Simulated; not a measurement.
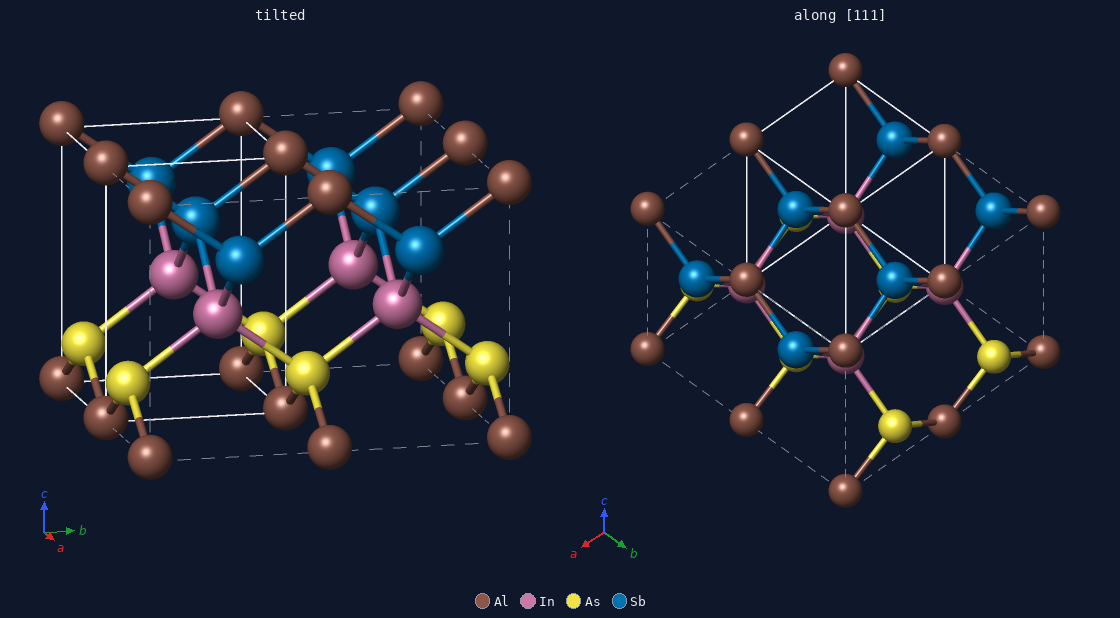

A ball-and-stick picture of a crystal structure, seen slightly off an axis and along [111]. The conventional unit cell (solid box) is repeated to 2×2×1 cells.

What is this?

Formula: AlInSbAs. Its lattice is primitive orthorhombic, its space group Pmm2 (No. 25). One cell contains 1 Al, 1 In, 1 Sb, 1 As, 4 atoms in all. Around each Al lie two As and two Sb in a tetrahedral arrangement. Each In atom has two As and two Sb in a tetrahedral arrangement around it. Each As atom has two Al and two In in a tetrahedral arrangement around it. Sb is surrounded by two Al and two In in a tetrahedral arrangement. The bonds build a three-dimensional framework.

Its origin is a structure listed in the Materials Project, with elements exchanged, so it need not be a known form of the compound. Earlier steps of the study may have refined or changed the cell and positions. It was run through an electronic-structure code as a DFT input.

Time and hardware: the run behind this (8 atoms in its input, 3 SCF iterations) needed 78 s on one thread of Intel Xeon 6975P-C (Granite Rapids), with a peak memory of 0.78 GiB. The host was shared, and the program was a development build.
